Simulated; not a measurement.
**Geometry relaxation of WS2 (part 2 of 2)**

The same run, continued: WS2 (R3m, 3 atoms in the cell); DFT, PBEsol, plane waves, PAW, no spin polarisation; cutoff 420 eV, 9×8×6 k-mesh, Gaussian smearing of 0.02 eV. The structure derives from an entry of the Crystallography Open Database. Some settings of this run were made unusual or wrong on purpose.

Geometry of the input (Å; fractional positions):
```
3.2721  0.0000  0.0000
-1.6360  2.8337  0.0000
1.6360  0.9446  6.0808
W  0.3321  0.6660  1.0019
S  0.5014  0.2507  0.2479
S  0.8293  0.4147  0.7560
```

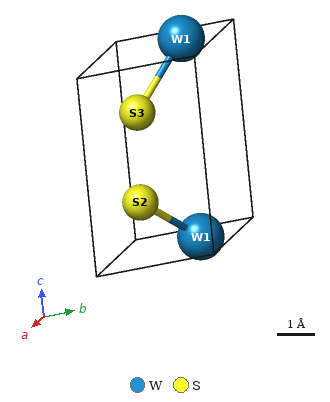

Figure 1. The geometry at step 2 of the log (ball-and-stick view of the cell of the calculation, seen slightly off an axis; atoms are numbered from 1 in the order of the input).

Output, continued
```
Crystal: 3 atoms, lattice volume = 57.241 Å³
Basis set: ecut = 420 eV, 1143 PW (Γ), exchange–correlation on 48×48×90 points (8 copies of the dense FFT grid, shifted against one another)
iter 1 solved again at ethr=4.93e-7 eV; its pass at ethr=3.10e-3 eV (dr2=1.28e-4 eV) is discarded
SCF iter   1: F=—  HF=-12028.932706 eV  |F-HF|=—  |Δ(HF+E_count)|=         —  Δρ=5.38e-4  dr2=1.05e-4  ethr=4.93e-7  ⟨swp⟩=3.0  Hψ=23410  notcnv=0
preconditioner: auto → none  [insulator: Δε(μ)=0.583 eV  Ē_g=8.528 eV  σ=0.020 eV  W_gap=1.00  n_scr=16 (ndim 8)  ℏωp=20.8 eV  f_vac=0.022  D(μ)=0.00/eV (n_scr^D=0)  ε∞_Penn≈7.0]
SCF iter   2: F=—  HF=-12028.932684 eV  |F-HF|=—  |Δ(HF+E_count)|=   2.18e-5  Δρ=2.36e-4  dr2=2.08e-5  ethr=4.05e-7  ⟨swp⟩=2.0  Hψ=5333  notcnv=0
SCF iter   3: F=—  HF=-12028.932690 eV  |F-HF|=—  |Δ(HF+E_count)|=   5.24e-6  Δρ=1.75e-4  dr2=3.97e-5  ethr=7.99e-8  ⟨swp⟩=2.2  Hψ=5796  notcnv=0
SCF iter   4: F=—  HF=-12028.932685 eV  |F-HF|=—  |Δ(HF+E_count)|=   5.01e-6  Δρ=5.59e-5  dr2=5.16e-6  ethr=7.99e-8  ⟨swp⟩=2.0  Hψ=5225  notcnv=0
SCF iter   5: F=—  HF=-12028.932684 eV  |F-HF|=—  |Δ(HF+E_count)|=   9.39e-7  Δρ=1.43e-5  dr2=1.48e-7  ethr=1.98e-8  ⟨swp⟩=2.0  Hψ=4644  notcnv=0
SCF iter   6: F=—  HF=-12028.932684 eV  |F-HF|=—  |Δ(HF+E_count)|=   2.16e-8  Δρ=7.35e-6  dr2=1.20e-7  ethr=5.70e-10  ⟨swp⟩=2.0  Hψ=5298  notcnv=0
SCF iter   7: F=-12028.932684 eV  HF=-12028.932684 eV  |F-HF|=2.55e-11  |Δ(HF+E_count)|=   2.41e-8  Δρ=1.40e-6  dr2=7.75e-10  ethr=4.45e-11  ⟨swp⟩=4.0  Hψ=15477  notcnv=0
SCF 4 converged in 7 iterations: F = -12028.932684 eV  dr2 = 7.75e-10
relax step   4: F+E_penalty+E_count = -12028.93268360 eV  Δ(F+E_penalty+E_count) = -1.627e-4 eV  max|allowed force component| = 6.287e-3 eV/Å  Δτ_max = 0.0071 Å  P = -6.689 GPa  Ω = 57.241 Å³  energy of the carried Pulay correction = -1.202e-4 eV  fix = [a, b, gamma]  reactions: a -10.090, b -10.112 GPa; gamma +5.832 GPa/rad  (7 SCF iters, dr2 threshold 1.16e-8 eV, accepted)
Crystal: 3 atoms, lattice volume = 57.613 Å³
Basis set: ecut = 420 eV, 1155 PW (Γ), exchange–correlation on 48×48×90 points (8 copies of the dense FFT grid, shifted against one another)
iter 1 solved again at ethr=8.58e-7 eV; its pass at ethr=3.10e-3 eV (dr2=2.23e-4 eV) is discarded
SCF iter   1: F=—  HF=-12028.932734 eV  |F-HF|=—  |Δ(HF+E_count)|=         —  Δρ=7.27e-4  dr2=1.91e-4  ethr=8.58e-7  ⟨swp⟩=3.1  Hψ=24182  notcnv=0
preconditioner: auto → none  [insulator: Δε(μ)=0.606 eV  Ē_g=8.523 eV  σ=0.020 eV  W_gap=1.00  n_scr=16 (ndim 8)  ℏωp=20.8 eV  f_vac=0.024  D(μ)=0.00/eV (n_scr^D=0)  ε∞_Penn≈6.9]
SCF iter   2: F=—  HF=-12028.932693 eV  |F-HF|=—  |Δ(HF+E_count)|=   4.07e-5  Δρ=3.12e-4  dr2=2.74e-5  ethr=7.34e-7  ⟨swp⟩=2.0  Hψ=5203  notcnv=0
SCF iter   3: F=—  HF=-12028.932702 eV  |F-HF|=—  |Δ(HF+E_count)|=   9.51e-6  Δρ=1.60e-4  dr2=2.62e-5  ethr=1.05e-7  ⟨swp⟩=2.0  Hψ=5559  notcnv=0
SCF iter   4: F=—  HF=-12028.932701 eV  |F-HF|=—  |Δ(HF+E_count)|=   1.51e-6  Δρ=8.91e-5  dr2=1.48e-5  ethr=1.01e-7  ⟨swp⟩=2.0  Hψ=5193  notcnv=0
SCF iter   5: F=—  HF=-12028.932699 eV  |F-HF|=—  |Δ(HF+E_count)|=   2.13e-6  Δρ=3.13e-5  dr2=1.39e-6  ethr=5.70e-8  ⟨swp⟩=1.4  Hψ=4255  notcnv=0
SCF iter   6: F=—  HF=-12028.932699 eV  |F-HF|=—  |Δ(HF+E_count)|=   1.31e-7  Δρ=1.21e-5  dr2=2.42e-7  ethr=5.33e-9  ⟨swp⟩=2.1  Hψ=4821  notcnv=0
SCF iter   7: F=-12028.932699 eV  HF=-12028.932699 eV  |F-HF|=7.09e-10  |Δ(HF+E_count)|=   3.70e-8  Δρ=2.41e-6  dr2=3.07e-9  ethr=1.75e-10  ⟨swp⟩=3.7  Hψ=14836  notcnv=0
SCF 5 converged in 7 iterations: F = -12028.932699 eV  dr2 = 3.07e-9
relax step   5: F+E_penalty+E_count = -12028.93269857 eV  Δ(F+E_penalty+E_count) = -1.497e-5 eV  max|allowed force component| = 6.560e-4 eV/Å  Δτ_max = 0.0092 Å  P = -6.735 GPa  Ω = 57.613 Å³  energy of the carried Pulay correction = -1.716e-4 eV  fix = [a, b, gamma]  reactions: a -10.080, b -10.101 GPa; gamma +5.826 GPa/rad  (7 SCF iters, dr2 threshold 4.55e-8 eV, accepted)
Initial wavefunctions: pseudopotential atomic-orbital guess (no wavefunctions were taken with the density)
iter 1 solved again at ethr=2.68e-7 eV; its pass at ethr=3.10e-3 eV (dr2=6.96e-5 eV) is discarded
SCF iter   1: F=—  HF=-12028.932847 eV  |F-HF|=—  |Δ(HF+E_count)|=         —  Δρ=8.48e-5  dr2=1.62e-7  ethr=2.68e-7  ⟨swp⟩=3.0  Hψ=31522  notcnv=0
preconditioner: auto → none  [insulator: Δε(μ)=0.604 eV  Ē_g=8.525 eV  σ=0.020 eV  W_gap=1.00  n_scr=16 (ndim 8)  ℏωp=20.8 eV  f_vac=0.023  D(μ)=0.00/eV (n_scr^D=0)  ε∞_Penn≈6.9]
SCF iter   2: F=—  HF=-12028.932875 eV  |F-HF|=—  |Δ(HF+E_count)|=   2.80e-5  Δρ=4.23e-5  dr2=4.01e-8  ethr=6.22e-10  ⟨swp⟩=2.7  Hψ=6216  notcnv=0
SCF iter   3: F=—  HF=-12028.932882 eV  |F-HF|=—  |Δ(HF+E_count)|=   7.05e-6  Δρ=4.78e-6  dr2=4.56e-8  ethr=1.54e-10  ⟨swp⟩=2.8  Hψ=6311  notcnv=0
SCF iter   4: F=—  HF=-12028.932882 eV  |F-HF|=—  |Δ(HF+E_count)|=   3.29e-9  Δρ=1.40e-6  dr2=4.18e-10  ethr=1.54e-10  ⟨swp⟩=2.0  Hψ=4869  notcnv=0
SCF iter   5: F=—  HF=-12028.932882 eV  |F-HF|=—  |Δ(HF+E_count)|=   4.23e-9  Δρ=5.42e-7  dr2=1.66e-10  ethr=1.00e-12  ⟨swp⟩=6.2  Hψ=15676  notcnv=0
SCF iter   6: F=-12028.932882 eV  HF=-12028.932882 eV  |F-HF|=3.46e-11  |Δ(HF+E_count)|=  4.20e-10  Δρ=3.33e-7  dr2=1.17e-10  ethr=1.00e-12  ⟨swp⟩=5.0  Hψ=13409  notcnv=0
SCF 6 converged in 6 iterations: F = -12028.932882 eV  dr2 = 1.17e-10
relax step   6: F+E_penalty+E_count = -12028.93288220 eV  Δ(F+E_penalty+E_count) = -1.836e-4 eV  max|allowed force component| = 6.753e-4 eV/Å  Δτ_max = 0.0000 Å  P = -6.734 GPa  Ω = 57.613 Å³  fix = [a, b, gamma]  reactions: a -10.080, b -10.102 GPa; gamma +5.826 GPa/rad  stress off target by 2.09e-2 GPa on what of the cell is left free  SCF on the basis re-selected at this cell (its energy is not comparable with the rows above)  (6 SCF iters)
basis re-selected at this cell: Δ(F+E_penalty+E_count) = -1.836e-4 eV, ΔP = +0.001 GPa vs the last step (what re-selecting the basis moved, of the pressure what is left beyond the Pulay correction that the steps carried, after the strain that the cell walked since its last selection, with what the two solves' SCF thresholds leave and, on support functions, any second-order correction that the steps lacked; it is no measure of the basis error at this ecutwfc). This SCF's stress stands 2.09e-2 GPa from its target on what of the cell is left free (relax.cell.stress_tol is 1.00e-1 GPa) and its largest allowed force component is 6.75e-4 eV/Å (relax.f_tol is 1.00e-2 eV/Å): within both
SCF converged after 6 iterations
Free energy (F): -12028.932882 eV
Harris-Foulkes:  -12028.932882 eV  (|F-HF|=3.46e-11)
Internal energy: -12028.932882 eV  (E = F + TS)
E sigma→0 (E₀):  -12028.932882 eV
Fermi energy:    10.896419 eV
--- Per-component energies (eV) ---
  E_band       = -220.255716
  E_kinetic    = 662.608182
  E_local      = -1850.953609  (includes V_loc(G=0)·N_el)
  E_nonlocal   = 60.237672
  E_hartree    = 728.896628
  E_xc         = -456.973077
  E_vxc        = -412.742792  (∫ρ·V_xc dr)
  E_paw        = -9604.312601  (= ΣΔE_a)
  E_vpaw       = -137.198828  (= ΣTr[D̂ρ^β])
  E_aug_tail   = -0.000061  (compensation charges beyond the density's cutoff)
  E_ewald      = -1568.781706
  E_core_change = 0.345691  (= ΣΔE_core)
  E_smearing   = -0.000000  (= −TS)
  E_closure    = -0.000000  (closes the sum)
  Σ components = -12028.932882   (vs F -12028.932882, Δ=0.00e0)
--- Forces (eV/Å), atoms counted from 1 ---
  atom   1  W      0.00003375     0.00002324    -0.00067493
  atom   2  S     -0.00001154    -0.00000548     0.00060921
  atom   3  S     -0.00002222    -0.00001777     0.00006694
  max |Σ_I F_I| component: 1.22e-6 eV/Å
--- Stress (GPa, compression-positive) ---
      -10.082932       0.004600      -0.000085
        0.004600     -10.099130      -0.000129
       -0.000085      -0.000129      -0.020939
  P = ⅓ Tr σ = -6.7343 GPa (-67.343 kbar)
--- Band table (eV; the first three rows and the last of 218) ---
  k-point 0: bands = ["-64.2718", "-28.4957", "-28.4283", "-28.4275", "-4.9296", "-2.9408", "3.1811", "6.6167", "6.6167", "7.8340", "7.8341", "9.1158", "9.6473", "12.3672", "12.3679", "12.7738", "12.7741"]
  k-point 1: bands = ["-64.2718", "-28.4957", "-28.4283", "-28.4275", "-4.8933", "-3.0202", "3.3686", "6.6131", "6.6131", "7.8411", "7.8413", "8.4059", "10.1229", "12.3839", "12.3845", "12.7470", "12.7472"]
  k-point 2: bands = ["-64.2718", "-28.4957", "-28.4283", "-28.4275", "-4.8126", "-3.1833", "3.8021", "6.6060", "6.6060", "7.5156", "7.8553", "7.8555", "10.4850", "12.4214", "12.4220", "12.6901", "12.6903"]
  k-point 217: bands = ["-64.2615", "-28.6421", "-28.5009", "-28.4535", "-3.1372", "-2.6370", "3.9430", "4.8816", "5.6479", "6.1967", "7.2234", "7.9302", "8.8932", "12.2289", "12.5596", "13.1671", "14.3833"]
--- Relaxed structure (5 steps of the walk, 5 accepted, 1 SCFs on fresh bases) ---
  F+E_penalty+E_count = -12028.93288220 eV   max|allowed force component| = 6.753e-4 eV/Å   (the final SCF, on the basis selected at the relaxed cell)
  cell:  # Å, volume = 57.6130 Å³
    - [3.2720590908425384, -2.148167040947856e-10, 3.269431121854547e-5]
    - [-1.636029545607306, 2.833686295357652, 2.0890071575762195e-5]
    - [1.6360903047435593, 0.9446420058702826, 6.213688802797005]
  atoms:
    - { symbol: W, position: [0.3320421319028095, 0.6660205956757252, 1.0019207944456459] }
    - { symbol: S, position: [0.5018967927034099, 0.25094279985599377, 0.24713756265625225] }
    - { symbol: S, position: [0.8288610753937804, 0.41443660446828134, 0.7567416428981019] }
```

Trajectory as extended XYZ (Å, eV, eV/Å), 6 frames, from step=1 to step=6
```
3
Lattice="3.2721 0.0000 0.0000 -1.6360 2.8337 0.0000 1.6360 0.9446 6.0808" Properties=species:S:1:pos:R:3:forces:R:3 step=1 energy=-12028.91643 pressure_GPa=-3.99
W     1.6360    2.8337    6.0925   -0.0009  -0.0005   0.0013
S     1.6360    0.9446    1.5073    0.0004   0.0003   0.5610
S     3.2721    1.8891    4.5972    0.0005   0.0003  -0.5624
3
Lattice="3.2721 0.0000 0.0000 -1.6360 2.8337 0.0000 1.6360 0.9446 6.1222" Properties=species:S:1:pos:R:3:forces:R:3 step=2 energy=-12028.92621 pressure_GPa=-8.29
W     1.6360    2.8337    6.1339    0.0002   0.0001  -0.0043
S     1.6360    0.9446    1.5523   -0.0001  -0.0001  -0.3398
S     3.2721    1.8892    4.5936   -0.0001   0.0000   0.3439
3
Lattice="3.2721 0.0000 0.0000 -1.6360 2.8337 0.0000 1.6360 0.9446 6.1478" Properties=species:S:1:pos:R:3:forces:R:3 step=3 energy=-12028.93252 pressure_GPa=-6.76
W     1.6360    2.8337    6.1596    0.0000   0.0000   0.0005
S     1.6360    0.9446    1.5358    0.0000   0.0000  -0.0136
S     3.2721    1.8892    4.6360    0.0000   0.0000   0.0131
3
Lattice="3.2721 0.0000 0.0000 -1.6360 2.8337 0.0000 1.6361 0.9446 6.1735" Properties=species:S:1:pos:R:3:forces:R:3 step=4 energy=-12028.93268 pressure_GPa=-6.69
W     1.6360    2.8337    6.1854    0.0000   0.0000   0.0007
S     1.6360    0.9446    1.5351    0.0000   0.0000   0.0055
S     3.2721    1.8892    4.6625    0.0000   0.0000  -0.0063
3
Lattice="3.2721 0.0000 0.0000 -1.6360 2.8337 0.0000 1.6361 0.9446 6.2137" Properties=species:S:1:pos:R:3:forces:R:3 step=5 energy=-12028.93270 pressure_GPa=-6.74
W     1.6361    2.8338    6.2256    0.0000   0.0000  -0.0006
S     1.6360    0.9446    1.5357    0.0000   0.0000   0.0007
S     3.2721    1.8892    4.7022    0.0000   0.0000   0.0000
3
Lattice="3.2721 0.0000 0.0000 -1.6360 2.8337 0.0000 1.6361 0.9446 6.2137" Properties=species:S:1:pos:R:3:forces:R:3 step=6 energy=-12028.93288 pressure_GPa=-6.73
W     1.6361    2.8338    6.2256    0.0000   0.0000  -0.0007
S     1.6360    0.9446    1.5357    0.0000   0.0000   0.0006
S     3.2721    1.8892    4.7022    0.0000   0.0000   0.0001
```

What the run reported

- outcome: converged
- space group (tolerance 0.01 Å): R3m (160)
- electrons treated: 26
- free energy: −12028.9329 eV
- Fermi energy: 10.896 eV
- gap on the k-point mesh: 0.60 eV
- pressure: −6.73 GPa
- final volume: 57.61 Å³
- largest force (length of the vector) at the end: 0.001 eV/Å
- final cell: a = 3.272 Å, b = 3.272 Å, c = 6.495 Å, α = 90.00°, β = 75.41°, γ = 120.00°
- hardware: 2 threads of Intel Xeon @ 2.50GHz (Skylake/Cascade Lake), 192 GiB of memory available, shared host
- wall time: 94 s (CPU time 3 min)
- peak memory: 0.59 GiB

The input was spoiled on purpose: a mesh that breaks the symmetry (`kpoints.mp_grid.grid`). The run converged; whether the setting changed the result can't be told without a sound run beside it. The program warns: the k-point mesh lowers the symmetry that the run can use.
